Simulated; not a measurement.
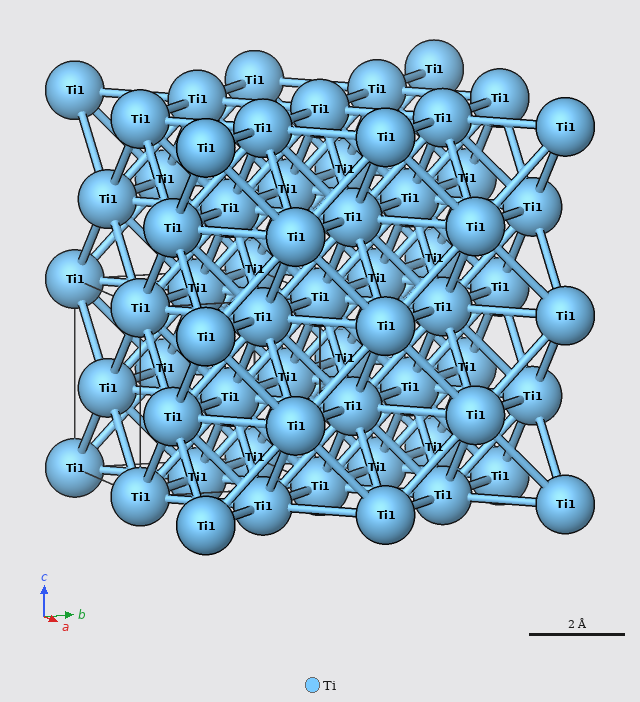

The input geometry of run 1 (ball-and-stick view of the cell 4 times as large as that of the calculation, set on its symmetry axes, repeated 2 × 2 × 2, seen slightly off an axis; atoms are numbered from 1 in the order of the input). An atom can appear more than once, as a periodic image. Near neighbours in the periodic cell (some may lie outside the picture): Ti has 12 Ti at 2.87 Å.

**Ti: one change and its effect**

System: Ti (Fm-3m, 1 atom in the cell).
Method of run 1: DFT PBEsol, scalar-relativistic, plane waves, PAW, no spin polarisation.

The structure derives from an entry of the Crystallography Open Database. Text and figures count atoms from 1; the logs count them from 0 in places.

## Input file, run 1
```yaml
crystal:
  lattice:
    - [0.0, 2.03, 2.03]
    - [2.03, 0.0, 2.03]
    - [2.03, 2.03, 0.0]
  atoms:
    - { symbol: Ti, position: [0.0, 0.0, 0.0] }
basis:
  ecutwfc: 420
kpoints:
  mp_grid: { grid: [20, 20, 20] }
hamiltonian:
  xc: pbesol
scf:
  occupations: { method: gaussian, width: 0.15 }
output:
  forces: true
  stress: true
  eigenvalues: true
```

Launched with:
```bash
dft run input.yaml --threads 1 --pin off --max-ram 2560MiB --backend cpu --events-out ev --progress --plain --runs-dir out
```

Hardware: 1 thread of Arm Neoverse V1, 24 GiB of memory available, shared host.

## Output, shortened to warnings, some set-up lines, iterations and results (run 1)
```
Basis set: ecut = 420 eV, 331 PW (Γ), exchange–correlation on 40×40×40 points (8 copies of the dense FFT grid, shifted against one another)
Symmetry: 48 space group operations
k-points: 256 of 8000
Initial density: superposition of atomic densities (neutral atoms: chi_scale 0, normalization atom), corrected by the library's trained network
[...]
SCF iter   1: F=—  HF=-2473.851648 eV  |F-HF|=—  |Δ(HF+E_count)|=         —  Δρ=6.75e-3  dr2=5.56e-3  ethr=1.77e-3  ⟨swp⟩=4.3  Hψ=13090  notcnv=0
SCF iter   2: F=—  HF=-2473.849840 eV  |F-HF|=—  |Δ(HF+E_count)|=   1.81e-3  Δρ=2.09e-3  dr2=4.23e-4  ethr=4.63e-5  ⟨swp⟩=3.0  Hψ=6741  notcnv=0  defer=4
SCF iter   3: F=—  HF=-2473.849740 eV  |F-HF|=—  |Δ(HF+E_count)|=   1.00e-4  Δρ=1.01e-3  dr2=4.21e-5  ethr=3.52e-6  ⟨swp⟩=2.9  Hψ=4217  notcnv=0  defer=4
SCF iter   4: F=—  HF=-2473.849761 eV  |F-HF|=—  |Δ(HF+E_count)|=   2.18e-5  Δρ=8.23e-5  dr2=3.86e-7  ethr=3.51e-7  ⟨swp⟩=1.0  Hψ=2556  notcnv=0  defer=4
SCF iter   5: F=-2473.849761 eV  HF=-2473.849761 eV  |F-HF|=1.40e-9  |Δ(HF+E_count)|=   9.72e-8  Δρ=5.27e-6  dr2=3.24e-9  ethr=3.22e-9  ⟨swp⟩=2.0  Hψ=2922  notcnv=0  defer=4
SCF iter   6: F=-2473.849761 eV  HF=-2473.849761 eV  |F-HF|=4.55e-12  |Δ(HF+E_count)|=  2.91e-10  Δρ=3.23e-7  dr2=4.68e-12  ethr=2.70e-11  ⟨swp⟩=1.3  Hψ=7536  notcnv=0
SCF 1 converged in 6 iterations: F = -2473.849761 eV  dr2 = 4.68e-12
SCF converged after 6 iterations
Free energy (F): -2473.849761 eV
Harris-Foulkes:  -2473.849761 eV  (|F-HF|=4.55e-12)
Internal energy: -2473.831183 eV  (E = F + TS)
E sigma→0 (E₀):  -2473.840472 eV
Entropy (-TS):   -0.018579 eV (-18.579 meV/atom)
Fermi energy:    13.735948 eV
--- Per-component energies (eV) ---
  E_band       = -149.796925
  E_kinetic    = 273.199759
  E_local      = -792.690833  (includes V_loc(G=0)·N_el)
  E_nonlocal   = 9.512691
  E_hartree    = 326.352297
  E_xc         = -96.909368
  E_vxc        = -121.785107  (∫ρ·V_xc dr)
  E_paw        = -1022.630295  (= ΣΔE_a)
  E_vpaw       = -170.738132  (= ΣTr[D̂ρ^β])
  E_aug_tail   = 0.000100  (compensation charges beyond the density's cutoff)
  E_ewald      = -1170.804918
  E_core_change = 0.139384  (= ΣΔE_core)
  E_smearing   = -0.018579  (= −TS)
  E_closure    = -0.000000  (closes the sum)
  Σ components = -2473.849761   (vs F -2473.849761, Δ=0.00e0)
--- Forces (eV/Å), atoms counted from 1 ---
  atom   1  Ti    -0.00000000    -0.00000000     0.00000000
  max |Σ_I F_I| component: 3.90e-32 eV/Å
--- Stress (GPa, compression-positive) ---
       -0.284975      -0.000000       0.000000
       -0.000000      -0.284975      -0.000000
       -0.000000       0.000000      -0.284975
  P = ⅓ Tr σ = -0.2850 GPa (-2.850 kbar)
```

The input of run 2 differs as follows (lines with − go, lines with + come):
```diff
-  mp_grid: { grid: [20, 20, 20] }
+  mp_grid: { grid: [22, 22, 22] }
```

What does this change do to the results?

The free energy of run 2 is 0.05 meV per atom higher, which measures how much it depends on this numerical setting. The number of SCF iterations is the same. The irreducible k-points go from 256 to 328.

## Output, shortened to warnings, some set-up lines, iterations and results (run 2)
```
Basis set: ecut = 420 eV, 331 PW (Γ), exchange–correlation on 40×40×40 points (8 copies of the dense FFT grid, shifted against one another)
Symmetry: 48 space group operations
k-points: 328 of 10648
Initial density: superposition of atomic densities (neutral atoms: chi_scale 0, normalization atom), corrected by the library's trained network
[...]
SCF iter   1: F=—  HF=-2473.851619 eV  |F-HF|=—  |Δ(HF+E_count)|=         —  Δρ=6.77e-3  dr2=5.61e-3  ethr=1.77e-3  ⟨swp⟩=4.4  Hψ=16765  notcnv=0
SCF iter   2: F=—  HF=-2473.849798 eV  |F-HF|=—  |Δ(HF+E_count)|=   1.82e-3  Δρ=2.10e-3  dr2=4.26e-4  ethr=4.67e-5  ⟨swp⟩=3.0  Hψ=8643  notcnv=0  defer=4
SCF iter   3: F=—  HF=-2473.849696 eV  |F-HF|=—  |Δ(HF+E_count)|=   1.03e-4  Δρ=1.02e-3  dr2=4.23e-5  ethr=3.55e-6  ⟨swp⟩=2.9  Hψ=5392  notcnv=0  defer=4
SCF iter   4: F=—  HF=-2473.849715 eV  |F-HF|=—  |Δ(HF+E_count)|=   1.95e-5  Δρ=8.33e-5  dr2=3.98e-7  ethr=3.52e-7  ⟨swp⟩=1.0  Hψ=3276  notcnv=0  defer=4
SCF iter   5: F=-2473.849715 eV  HF=-2473.849715 eV  |F-HF|=1.56e-9  |Δ(HF+E_count)|=   9.79e-8  Δρ=5.44e-6  dr2=3.50e-9  ethr=3.32e-9  ⟨swp⟩=2.0  Hψ=3767  notcnv=0  defer=4
SCF iter   6: F=-2473.849715 eV  HF=-2473.849715 eV  |F-HF|=6.37e-12  |Δ(HF+E_count)|=  3.66e-10  Δρ=3.33e-7  dr2=4.63e-12  ethr=2.92e-11  ⟨swp⟩=1.3  Hψ=9620  notcnv=0
SCF 1 converged in 6 iterations: F = -2473.849715 eV  dr2 = 4.63e-12
SCF converged after 6 iterations
Free energy (F): -2473.849715 eV
Harris-Foulkes:  -2473.849715 eV  (|F-HF|=6.37e-12)
Internal energy: -2473.830959 eV  (E = F + TS)
E sigma→0 (E₀):  -2473.840337 eV
Entropy (-TS):   -0.018756 eV (-18.756 meV/atom)
Fermi energy:    13.735854 eV
--- Per-component energies (eV) ---
  E_band       = -149.800821
  E_kinetic    = 273.198441
  E_local      = -792.684077  (includes V_loc(G=0)·N_el)
  E_nonlocal   = 9.511393
  E_hartree    = 326.347480
  E_xc         = -96.909277
  E_vxc        = -121.784973  (∫ρ·V_xc dr)
  E_paw        = -1022.629486  (= ΣΔE_a)
  E_vpaw       = -170.736650  (= ΣTr[D̂ρ^β])
  E_aug_tail   = 0.000100  (compensation charges beyond the density's cutoff)
  E_ewald      = -1170.804918
  E_core_change = 0.139384  (= ΣΔE_core)
  E_smearing   = -0.018756  (= −TS)
  E_closure    = -0.000000  (closes the sum)
  Σ components = -2473.849715   (vs F -2473.849715, Δ=0.00e0)
--- Forces (eV/Å), atoms counted from 1 ---
  atom   1  Ti    -0.00000000     0.00000000     0.00000000
  max |Σ_I F_I| component: 3.70e-32 eV/Å
--- Stress (GPa, compression-positive) ---
       -0.277177       0.000000      -0.000000
        0.000000      -0.277177       0.000000
        0.000000       0.000000      -0.277177
  P = ⅓ Tr σ = -0.2772 GPa (-2.772 kbar)
```

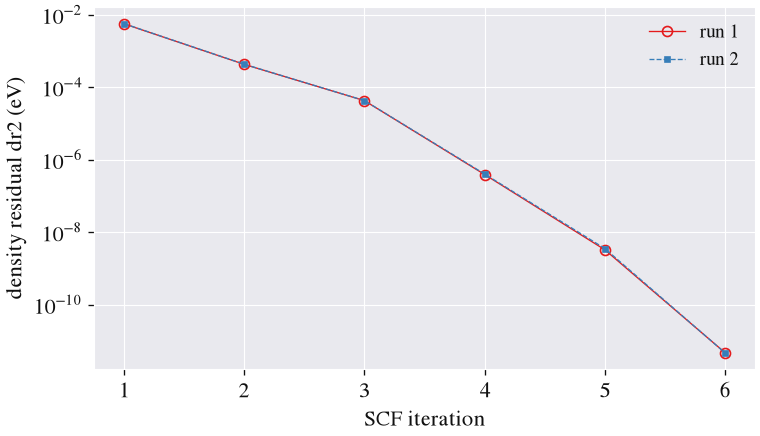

Convergence of the two runs: density residual dr2 against the SCF iteration. Run 1 takes 6 iterations in all, and run 2 takes 6.

## The two runs side by side

```csv
quantity,run 1,run 2
outcome,converged,converged
free energy per atom (eV),−2473.8498,−2473.8497
"energy per atom, smearing taken to zero (eV)",−2473.8405,−2473.8403
gap on the mesh (eV),0.00,0.00
pressure (GPa),−0.28,−0.28
largest force (eV/Å),0.000,0.000
SCF iterations,6,6
irreducible k-points,256,328
plane waves at Γ,331,331
wall time (shared host),3.2 s,3.5 s
```
